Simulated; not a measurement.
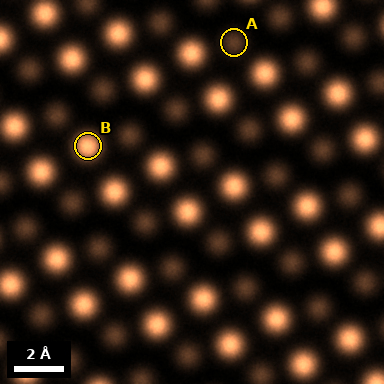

Z-contrast image of SiNi (Pmmn, No. 59) along [010]. The image is simulated as a sum over atoms of Z^1.7, blurred by a 0.85 Å probe (no channelling). The probe carries 25 % of its weight in a tail 2.5 times as wide. Shot noise was added. Structure: the geometry relaxed with the program, DFT, PAW plane waves, pbe.

Space group Pmmn:1 (No. 59). a = 3.074 Å, b = 3.215 Å, c = 4.732 Å, α = 90.00°, β = 90.00°, γ = 90.00°
```csv
atom,site,symmetry,x,y,z
Ni,2a,mm2,0.0000,0.0000,0.3422
Si,2a,mm2,0.0000,0.0000,0.8438
```

Assign the marked columns.

A: Si (1 Si per 3.22 Å along the beam; about 30 % of the brightest peak). B: Ni (1 Ni per 3.22 Å along the beam; the brightest kind). Brightness is counted from the darkest point of the image.

The run behind this (4 atoms in its input) took 4.5 min on 2 threads (processor not recorded). Command: `dft run input.yaml --threads 2 --pin off --max-ram 3584MiB --backend cpu --events-out ev --progress --plain --runs-dir out`. The program was a development build.
